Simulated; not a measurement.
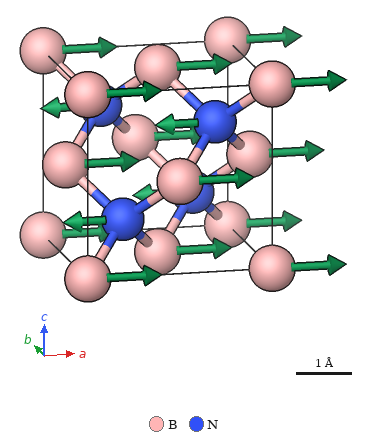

The lowest optical mode of solid BN relaxed at 40 GPa, space group F-43m (No. 216), at the zone centre. Displacements are drawn as green arrows; their common scale and sign are arbitrary. The picture is a ball-and-stick view of the conventional cell (4 times the calculation's cell), seen slightly off an axis. Lengths and directions refer to the drawn axes.

These are results of an electronic-structure code, DFT PBEsol, scalar-relativistic, plane waves, PAW, not measurements. Set-up: plane-wave cutoff 420 eV; k-point mesh 12 × 12 × 12; occupations fixed; target pressure 40 GPa; no spin polarisation.

Frequencies are those without the non-analytic (LO–TO) term.

**Is the structure stable against all modes at this point?**

Yes: this softest mode has a real frequency, and so have all others here. That speaks for this wave vector alone: the rest of the zone isn't judged here. This is the T₂ mode (triply degenerate; one member of the set is drawn) at 1165 cm⁻¹, the only optical level, infrared- and Raman-active by symmetry. The B sublattice moves against the N sublattice, along a; the kinetic energy is shared as B 56 %, N 44 %. Its infrared intensity is 39 (D/Å)²/amu for the set. The value is the transverse one; the longitudinal partner lies at 1389 cm⁻¹.

Time and hardware: the PBEsol phonon run behind this needed 12 s of wall time on one thread of Arm Neoverse V1, with a peak memory of 0.36 GiB. Command: `dft run input.yaml --threads 1 --pin off --max-ram 3072MiB --backend cpu --events-out ev --progress --plain --runs-dir out`. The host was shared, and the program was a development build.
